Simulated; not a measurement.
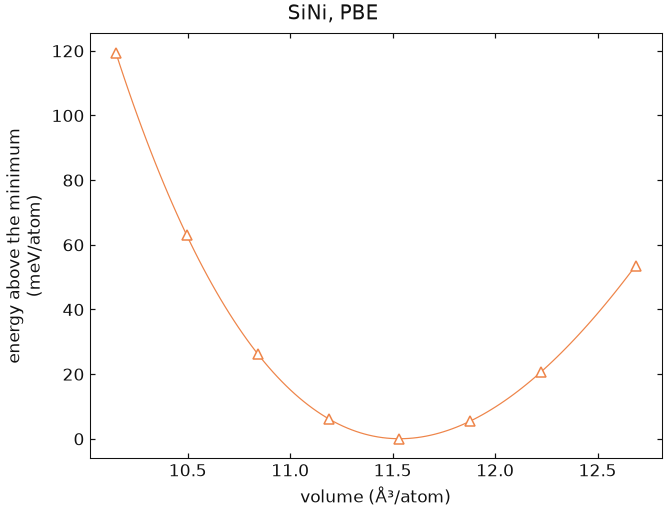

Plotted: energy above the minimum against volume for SiNi, space group P2_13 (No. 198).

Structure:
```
Si Ni
1.0
     4.51861    0.00000    0.00000
     0.00000    4.51861    0.00000
     0.00000    0.00000    4.51861
Si Ni
4 4
Direct
  0.84641 0.84641 0.84641
  0.65359 0.15359 0.34641
  0.34641 0.65359 0.15359
  0.15359 0.34641 0.65359
  0.14884 0.14884 0.14884
  0.35116 0.85116 0.64884
  0.64884 0.35116 0.85116
  0.85116 0.64884 0.35116
```

How it was computed, with an electronic-structure code: third-order Birch-Murnaghan fit to density functional energies at scaled volumes of the given relaxed cell, shape and atoms relaxed at each volume (as far as symmetry leaves them free); energies count from the fitted minimum; plane waves with PAW datasets, Γ-centred k mesh. Level: PBE, no spin polarisation.

- wave cutoff: 420 eV
- k mesh: 8×8×8
- occupations: Gaussian
- smearing width: 0.1 eV

From this curve and the settings, what does the calculation give for the pressure at the same points?

The pressure falls from 31.21 GPa at volume 10.149 Å³/atom to −13.39 GPa at 12.686 Å³/atom, and changes sign near 11.53 Å³/atom.

```csv
volume (Å³/atom),pressure (GPa)
10.149,31.21
10.495,21.29
10.841,12.95
11.187,5.94
11.533,0.01
11.878,-4.93
12.224,-9.06
12.686,-13.39
```

Note: no spin polarisation, a magnetic state may lie lower.

Wall-clock times with 8 atoms in the input, where recorded: PBE relaxation (7 runs), 24 to 39 s each; PBE cell relaxation, 56 s. They ran on 2 threads of Arm Neoverse V1. Launch command: `dft run input.yaml --threads 2 --pin off --max-ram 5120MiB --backend cpu --events-out ev --progress --plain --runs-dir out`. This isn't a like-for-like benchmark. The hosts were shared, and the program was a development build.
